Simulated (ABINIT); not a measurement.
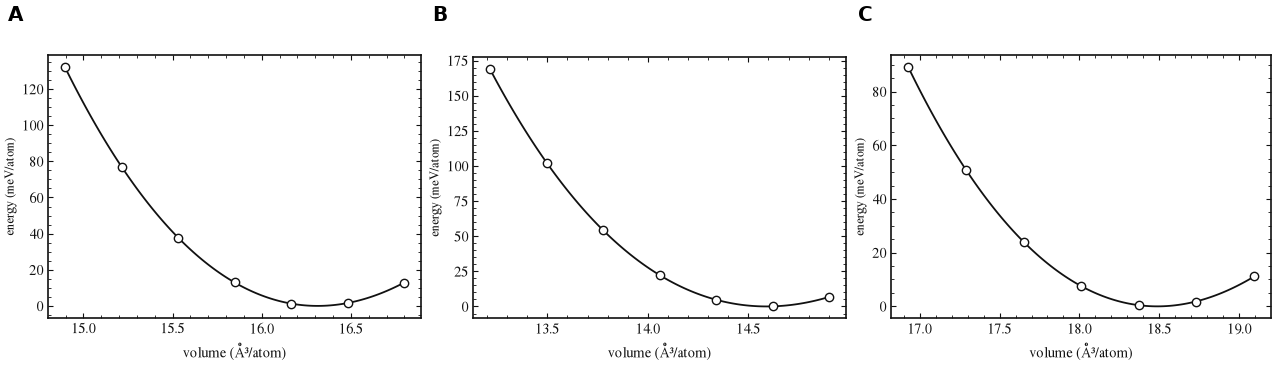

Each panel shows the energy against volume for one of these solids: Ir, Fm-3m (No. 225); Ta, Im-3m (No. 229); W, Im-3m (No. 229).

How it was computed, with ABINIT 10.8.3: plane-wave DFT, no spin polarisation; energies at scaled volumes of the given cell, shape and fractions fixed, counted from the fit's minimum, third-order Birch-Murnaghan fit. Level: revPBE.

Question: Match the panels to the solids.

Answer: A is W (energy from 1 meV/atom to 132 meV/atom, V0 16.31 Å³/atom, B0 299 GPa); B is Ir (energy from 0 meV/atom to 169 meV/atom, V0 14.59 Å³/atom, B0 341 GPa); C is Ta (energy from 0.49 meV/atom to 88.99 meV/atom, V0 18.49 Å³/atom, B0 189 GPa).

For Ir, limits of the calculation: pressures at fixed basis lie under the slope of the energies.

For Ta, limits of the calculation: pressures at fixed basis lie under the slope of the energies; the cutoff is too low for a sound stress, which is left out.

For W, limits of the calculation: pressures at fixed basis lie under the slope of the energies.

Run times: 3 timed runs behind this (revPBE equation of state) took 35 to 38 s of wall time each, on one thread of various Arm Neoverse and Intel Xeon processors. Launch command: `abinit run.abi > log 2>&1`. The hosts were shared with other jobs.
